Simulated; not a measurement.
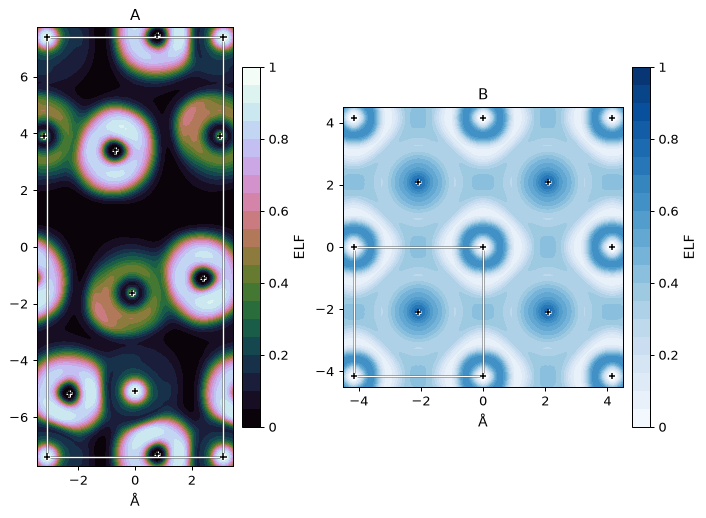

The ELF of 2 systems, each on a plane through atoms (crosses mark nuclei in the plane).

These are results of DFT, PAW plane waves, PBE, not measurements.

System 1: Ti₃Hg, the (100) plane of the conventional cell. Space group Pm-3m; computed without spin polarisation.

```cif
data_structure
_symmetry_space_group_name_H-M 'P 1'
_symmetry_Int_Tables_number 1
_cell_length_a 4.1607
_cell_length_b 4.1607
_cell_length_c 4.1607
_cell_angle_alpha 90.000
_cell_angle_beta 90.000
_cell_angle_gamma 90.000
_cell_volume 72.03
loop_
_atom_site_label
_atom_site_type_symbol
_atom_site_fract_x
_atom_site_fract_y
_atom_site_fract_z
_atom_site_occupancy
Ti1 Ti 0.00000 0.50000 0.50000 1
Ti2 Ti 0.50000 0.00000 0.50000 1
Ti3 Ti 0.50000 0.50000 0.00000 1
Hg1 Hg 0.00000 0.00000 0.00000 1
```

System 2: CuBiS₂, the (010) plane of the conventional cell. Space group Pnma; not relaxed (largest force 0.4 eV/Å); computed without spin polarisation.

```
Cu Bi S
1.0
     6.22779    0.00000    0.00000
     0.00000    3.97090    0.00000
     0.00000    0.00000   14.77044
Cu Bi S
4 4 8
Cartesian
  4.6758 2.9782 2.5420
  4.6659 0.9927 9.9272
  1.5619 2.9782 4.8432
  1.5520 0.9927 12.2284
  1.4417 0.9927 0.9297
  1.6722 2.9782 8.3149
  4.5556 0.9927 6.4556
  4.7861 2.9782 13.8408
  3.9565 0.9927 1.4416
  5.3852 2.9782 8.8268
  0.8426 0.9927 5.9436
  2.2713 2.9782 13.3288
  0.7853 2.9782 2.6203
  2.3286 0.9927 10.0055
  3.8992 2.9782 4.7649
  5.4425 0.9927 12.1502
```

Q: Which map belongs to which system?

A: Panel A is system 2, CuBiS₂: the plane holds Cu, Bi and S. Cu–S (2.34 Å): the ELF peaks at about 0.90 in the valence shell of S, 0.8 Å from its nucleus, and is about 0.45 at the midpoint. Panel B is system 1, Ti₃Hg: the plane holds Ti and Hg. Ti–Hg (2.94 Å): the ELF is about 0.30 at the midpoint.

Time and hardware: of two timed runs behind this (inputs of 4 to 16 atoms), the shorter took 39 s of wall time and the longer 6.4 min, on one thread (processor not recorded). The program was a development build.
